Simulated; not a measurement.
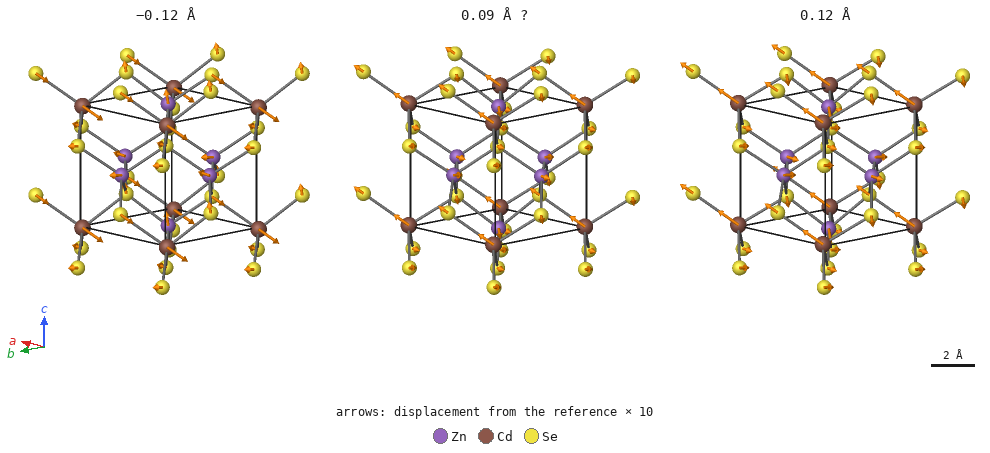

A crystal of Zn$_{3}$CdSe$_{4}$ (P-43m): a normal mode at the zone centre (one arbitrary combination within a set of 3 degenerate modes) is frozen in with the cell fixed, the amplitude being the largest displacement of an atom. A ball-and-stick model of the cell of the calculation, seen from a free direction. Orange arrows: displacements from the reference.

The calculation used DFT PBE, scalar-relativistic, plane waves, PAW. (plane-wave cutoff 420 eV; k-point mesh 6 × 6 × 6; occupations gaussian; smearing width 0.05 eV; no spin polarisation). Energies (free energies at the smearing named) are counted from the relaxed crystal.

| largest displacement (Å) | E − E(ref) (meV/cell) |
| --- | --- |
| −0.120 | 20.7 |
| −0.090 | 11.6 |
| −0.060 | 5.2 |
| −0.030 | 1.3 |
| 0.000 | 0.0 |
| 0.030 | 1.3 |
| 0.060 | 5.2 |
| 0.090 | ? |
| 0.105 | 16.2 |
| 0.120 | 21.3 |

One row is withheld. What is its energy?

A straight line between the two neighbours gives 12.5 meV/cell. A cubic through the four nearest rows (0.030, 0.060, 0.105, 0.120) gives, with Lagrange weights, (−0.0667)(1.3) + (0.3333)(5.2) + (1.0667)(16.2) + (−0.3333)(21.3) = 11.8 meV/cell. The calculation gives 11.9 meV/cell, so the cubic is 0.1 meV/cell too low and the straight line 0.6 meV/cell too high, as the curve bends upwards here.

The whole profile:

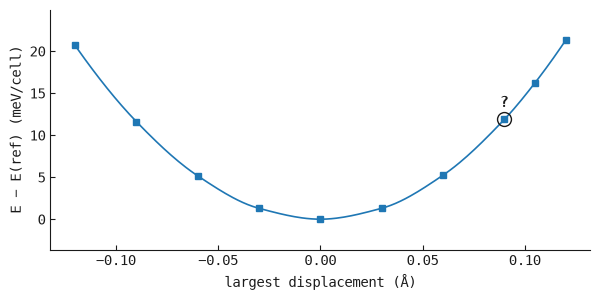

Wall time of the runs, where recorded: PBE single point (10 runs, 8 atoms), 4.3 to 8.8 s each; PBE phonon run, 71 s. They ran on 2 threads of AMD EPYC 9R45 (Zen 5). Launch command: `dft run input.yaml --threads 2 --pin off --max-ram 5120MiB --backend cpu --events-out ev --progress --plain --runs-dir out`. The times give a sense of scale, and aren't a controlled comparison. The hosts were shared with other jobs. The program was a development build.
